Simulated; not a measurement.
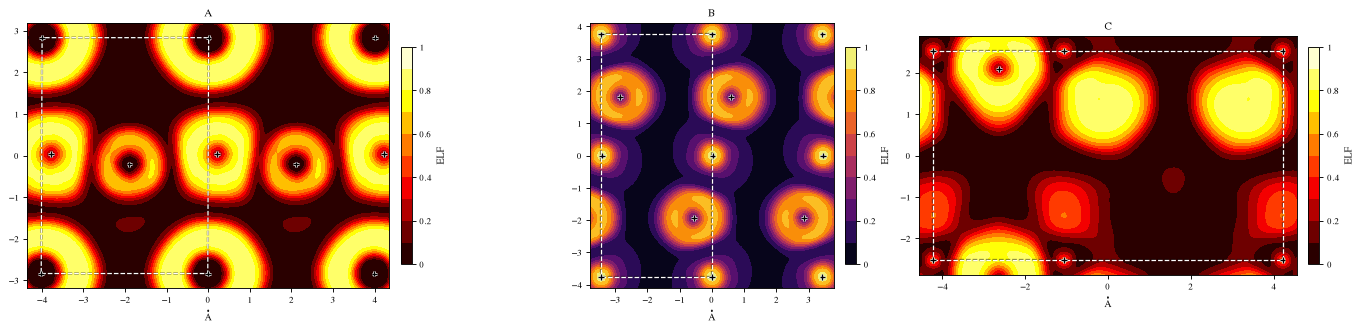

The ELF of 3 systems, each on a plane through atoms (crosses mark nuclei in the plane).

These are results of Kohn-Sham DFT of a periodic cell, PBE, built-in PAW, not measurements.

System 1: CuO, the (101) plane of the conventional cell. Space group Cc; not relaxed (largest force 0.8 eV/Å); computed pressure about 6 GPa in this cell.

```xyz
8
Lattice="4.6893 0.0000 0.0000 0.0000 3.4268 0.0000 -0.8605 0.0000 5.0594" Properties=species:S:1:pos:R:3 pbc="T T T"
Cu    1.1723    0.8457    0.0000
Cu    3.5170    2.5591    0.0000
Cu    0.7420    2.5811    2.5297
Cu    3.0867    0.8677    2.5297
O     2.0724    3.1427    1.2836
O     4.4171    1.4293    1.2836
O     1.6421    0.2841    3.8133
O     3.9868    1.9975    3.8133
```

System 2: BaTiO3, the (11̄0) plane of the conventional cell. Space group P1; not relaxed (largest force 1.4 eV/Å); computed pressure about 10 GPa in this cell.

```
CELL_PARAMETERS angstrom
0.00000 3.26511 -2.31773
2.82767 -1.63255 -2.31773
-2.82767 -1.63255 -2.31773
ATOMIC_POSITIONS crystal
Ba 0.99816 0.01153 0.96653
Ti 0.46277 0.47252 0.49390
O 0.02885 0.50285 0.51375
O 0.52799 0.01358 0.52591
O 0.50353 0.52082 0.02121
```

System 3: SiO2, the (010) plane of the conventional cell. Space group Ama2; a structure from a database of computed crystals, not necessarily the ambient phase; not relaxed (largest force 0.3 eV/Å); computed pressure about −4 GPa in this cell.

Which map belongs to which system?

Panel A is system 2, BaTiO3: the plane holds Ba, Ti and O. Panel B is system 1, CuO: the plane holds Cu and O. Cu–O (1.91 Å): the ELF peaks at about 0.80 in the valence shell of O, 0.6 Å from its nucleus, and is about 0.20 at the midpoint: no localised pair shows between them. Panel C is system 3, SiO2: the plane holds Si and O. Si–O (1.64 Å): the ELF peaks at about 0.85 between the atoms; a polar covalent bond.

Timing: 3 timed runs behind this (PBE single point; inputs of 4 to 12 atoms) took 0.93 to 22 s of wall time each, on 2 to 4 threads of Arm Neoverse V2. Launch command of the longest: `dft run input.yaml --threads 2 --pin off --max-ram 5632MiB --backend cpu --events-out ev --progress --plain --runs-dir out`. The hosts were shared with other jobs. The program was a development build.
